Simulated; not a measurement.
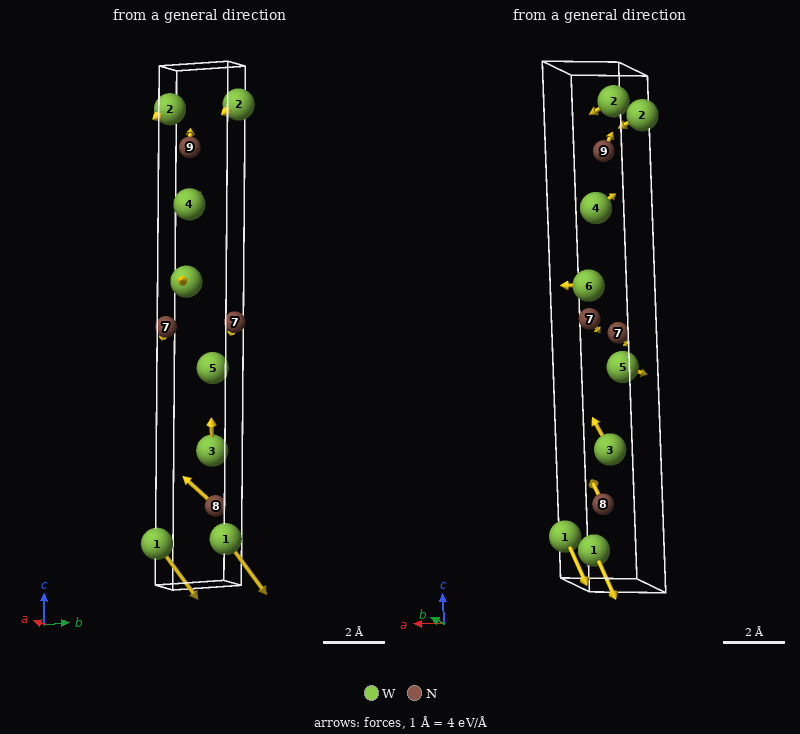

Spheres-only drawing of the structure, looking from two general directions. The cell (the run's own, in a reduced setting) is drawn as a box. The arrows are the computed forces on the atoms.

System: W2N. Computational set-up: unnamed code, DFT PBEsol, scalar-relativistic, plane waves, PAW, E_cut = 420 eV, k-points about 0.16 Å⁻¹ apart, Gaussian smearing of 0.15 eV, no spin polarisation.

### Judging by the arrows, is the geometry relaxed?

No. The atoms still feel forces of up to about 7.3 eV/Å, far above a usual threshold of 0.01 to 0.03 eV/Å.

### On which atom is the force largest?

W1, about 7.3 eV/Å.

The cell started as a structure listed in the Materials Project. The cell was then strained or its atoms displaced on purpose. It went into a calculation with the program.

The PBEsol single point behind this (9 atoms in its input) took 60 s on 2 threads of AMD EPYC 9R45 (Zen 5), with a peak memory of 2.8 GiB. The host was shared with other jobs. The program was a development build.
